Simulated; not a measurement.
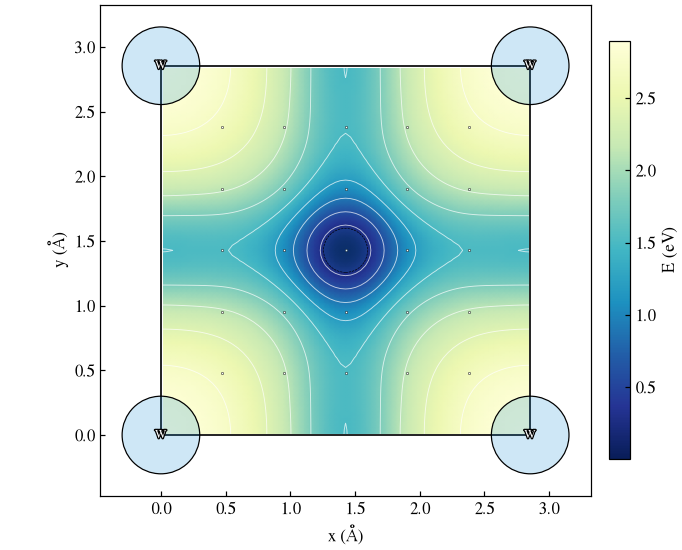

N on a W(100) slab cut from the Fm-3m phase, its upper half relaxed before the scan (12 atoms of substrate and one adsorbate in a 2 × 2 cell). N is moved over the surface cell; relaxed at each place: the height of the adsorbate's atoms; substrate rigid; the origin of the map has the adsorbate above W9. Places are given modulo a cell vector. The map is drawn in real space over the plane of the surface. The grid has 6 × 6 points; 10 points were computed and 26 follow by symmetry. Places are given in fractions of the 1 × 1 surface cell. Energies are in eV, from the lowest grid point. Computed with an electronic-structure code, DFT PBE, scalar-relativistic, plane waves, PAW. Settings: cutoff 420 eV, k-mesh 5×5×1, gaussian smearing 0.1 eV, no spin polarisation.

Drawn: a smooth colour map with a few white contour lines, dots at the grid points, labelled circles for the atoms of the top layer and small ones for the second layer, the outline of one cell of the plane. Between grid points the surface is interpolated.

The lowest grid point is at a fourfold hollow over a second-layer W atom, (3/6, 3/6) of the cell vectors. The highest grid point, the top site over a surface W atom, (0/6, 0/6) of the cell vectors, lies 2.89 eV above the lowest. On the interpolated surface the easiest way out of the lowest well to its copy in the next cell or period passes a barrier of about 1.5 eV. At the lowest point the adsorbate has 4 W at 2.06 Å as nearest neighbours, at the highest 1 W at 1.75 Å. Its relaxed height above the top atom is 0.42 Å at the lowest and 1.75 Å at the highest point.

N is replaced by H; all else is set up alike.

### What does this change do to the map?

The minimum (interpolated where it lies between grid points) moves from a fourfold hollow over a second-layer W atom, (3/6, 3/6) of the cell vectors to a bridge site between two W atoms, (0/6, 3/6) of the cell vectors. The span from the lowest to the highest grid point shrinks from 2.89 to 0.67 eV. The easiest pass out of the lowest well goes from about 1.5 to about 0.19 eV on the interpolated surfaces. In the new map: at the lowest point the adsorbate has 2 W at 1.89 Å as nearest neighbours, at the highest 1 W at 1.76 Å. Its relaxed height above the top atom is 1.24 Å at the lowest and 1.76 Å at the highest point.

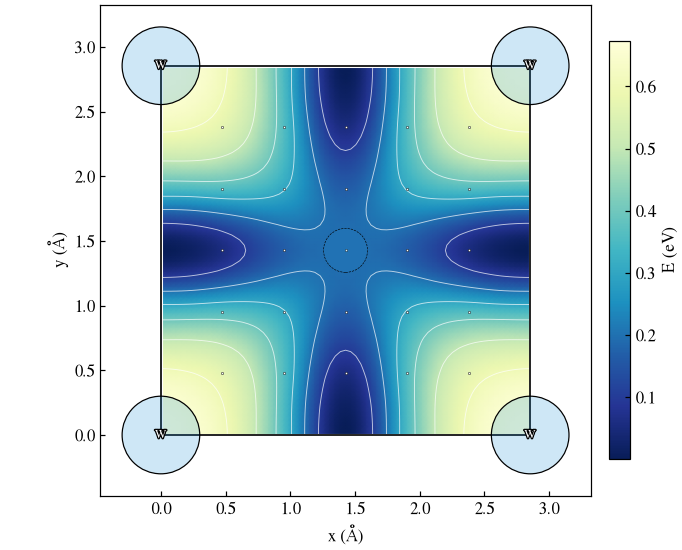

The map after the change, on a colour scale of its own. The picture shows a smooth colour map with a few white contour lines, dots at the grid points, labelled circles for the atoms of the top layer and small ones for the second layer, the outline of one cell of the plane. Between grid points the surface is interpolated.

PAW datasets: the set soft_1.

Timing: of two timed runs behind this (inputs of 13 atoms), the shorter took 9.7 min of wall time and the longer 14 min, on 4 threads of Arm Neoverse N1 or Arm Neoverse V2. Launch command: `dft run input.yaml --threads 4 --pin off --max-ram 12288MiB --backend cpu --events-out ev --progress --plain --runs-dir out`. The hosts were shared, so the times are rough. The program was a development build.
